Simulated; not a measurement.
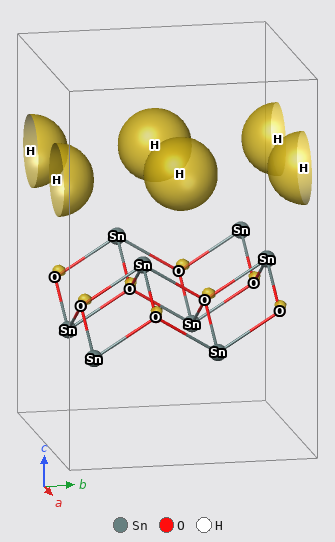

Figure 1: Sn2HO2 (slab). Isosurface of the magnetisation density (up minus down) at +0.03 e/Å³ (yellow), seen slightly off an axis. Sticks mark near contacts.

A point of a scan over the structure, not its minimum; PAW files of the earlier set (soft_1); spin-polarised.

Method: DFT PBE+D3(BJ), scalar-relativistic, plane waves, PAW.

The density is the valence pseudo-density of a PAW calculation; it isn't the true density close to the nuclei.

Describe the spin distribution.

The largest spin moments sit on H: +0.9 μB in one cell of 5 atoms: a single local moment. The cell of the calculation (5 atoms) carries 1.0 μB of net spin moment.

The PBE+D3(BJ) single point behind this (5 atoms in its input) took 48 s of wall time on one thread of Arm Neoverse V1, with a peak memory of 0.5 GiB. The host was shared with other jobs. The program was a development build.
